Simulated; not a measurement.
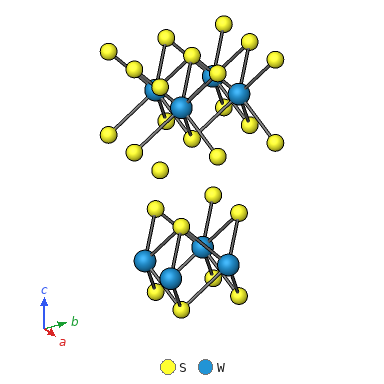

System: F on a slab of content WS₂. The picture shows the clean slab (repeated in the plane, vacuum cut away).

The given structure:
```xyz
24
Lattice="6.3144 0.0000 0.0000 -3.1572 5.4684 0.0000 0.0000 0.0000 26.1846" Properties=species:S:1:pos:R:3 pbc="T T T"
S     3.1572    1.8228    8.5000
S     1.5786    4.5570    8.5000
S     0.0000    1.8228    8.5000
S    -1.5786    4.5570    8.5000
W     1.5786    0.9114   10.0732
W     0.0000    3.6456   10.0732
W     4.7358    0.9114   10.0732
W     3.1572    3.6456   10.0732
S     3.1572    1.8228   11.6453
S     1.5786    4.5570   11.6453
S     0.0000    1.8228   11.6453
S    -1.5786    4.5570   11.6453
S    -1.5786    2.7342   14.5751
S     0.0000    0.0000   14.5751
S     1.5786    2.7342   14.5751
S     3.1572    0.0000   14.5751
W     3.1572    1.8228   16.1494
W     1.5786    4.5570   16.1494
W     0.0000    1.8228   16.1494
W    -1.5786    4.5570   16.1494
S    -1.5786    2.7342   17.7272
S     0.0000    0.0000   17.7272
S     1.5786    2.7342   17.7272
S     3.1572    0.0000   17.7272
```

How it was computed, with an electronic-structure code: adsorption at several starting sites on a slab cut from the named crystal, one adsorbate a surface cell, the lower planes held, the adsorption energy counts from the clean slab and the free, spin-polarised adsorbate, negative where bound, plane waves with PAW datasets, Γ-centred k mesh. Level: PBE with D3(BJ), collinear spin.

crystal formula WS2; crystal space group number 160; Miller index h 0; Miller index k 0; Miller index l 1; top plane S; bottom plane S; planes 6; surface cell (2, 2); slab thickness as cut 9.18 Å; vacuum 17 Å; surface area 34.53 Å²; wave cutoff 420 eV; k mesh 6×6×1; occupations Gaussian; smearing width 0.05 eV; boundary dipole corrected; adsorbate F.

Sites are named by a rule of distances and placed in fractions of the cell vectors a and b; the slab's top layers relax too; key: 1 = top site at (0.00, 0.50); 2 = hollow site at (0.33, 0.17).

Predict the adsorption energy of each starting site.

Among these starts the lowest is no. 1, at −1.658 eV; no. 2 is 0.358 eV higher.

```tsv
starting site	adsorption energy (eV)	height over highest slab atom (Å)	dipole change (e Å)
no. 1	-1.658	1.759	-0.210
no. 2	-1.300	1.694	-0.475
```

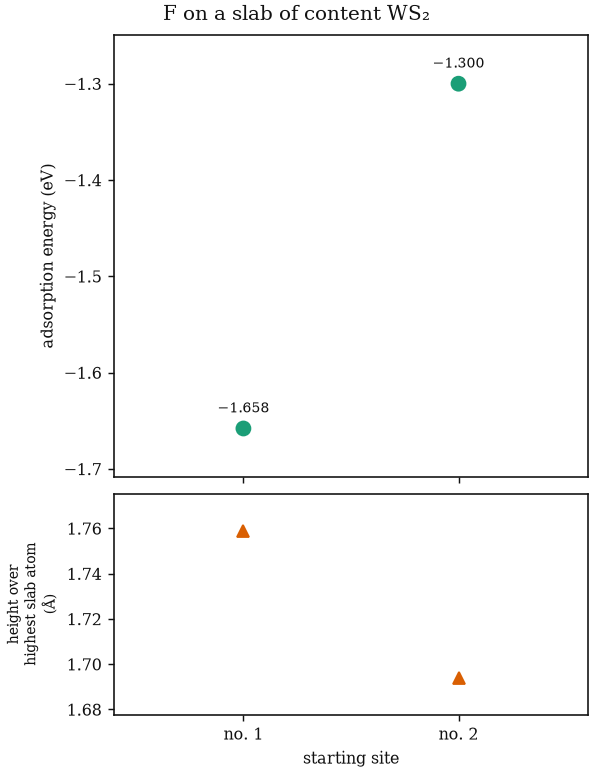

Limits of the calculation: starting moments lost; xc potential rough in thin density.

Timing: 3 timed runs behind this (PBE+D3(BJ) relaxation; inputs of 24 to 25 atoms) needed 65 s to 20 min of wall time each, on 4 threads of Intel Xeon Platinum 8259CL (Skylake/Cascade Lake). Launch command: `dft run input.yaml --threads 4 --pin off --max-ram 10240MiB --backend cpu --events-out ev --progress --plain --runs-dir out`. The hosts were shared with other jobs. The program was a development build.
